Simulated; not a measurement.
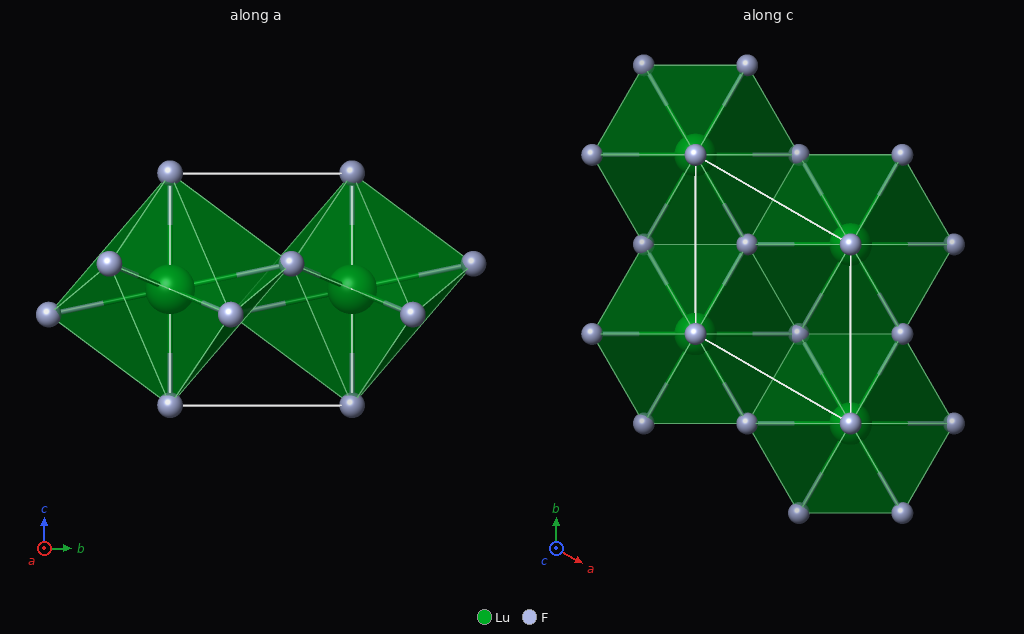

View along the a axis and along the c axis, drawn as a polyhedral model. The parallelepiped is the conventional unit cell. Some atoms of the next cells are drawn as well.

LuF3, space group P-3m1 (No. 164), a = 3.87 Å, b = 3.87 Å, c = 4.27 Å, α = 90.00°, β = 90.00°, γ = 120.00°.

Calculation details: DFT, HSE06, plane waves, PAW; a basis cut at 420 eV, 6×6×4 k-points, no spin polarisation.

**Is it conducting or gapped at this level?**

An insulator at this level, with a gap of 9.43 eV, indirect; the smallest direct gap is 9.63 eV.

**What is the pressure at this volume?**

The computed pressure is 1.8 GPa (compressed: it would expand).

It goes back to a structure listed in the Materials Project. Earlier steps of the study may have refined or changed the cell and positions. A calculation with the program used it as input.

The HSE06 single point behind this (4 atoms in its input) needed 77 s on 2 threads of Arm Neoverse V2, with a peak memory of 1.5 GiB. The host was shared, and the program was a development build.
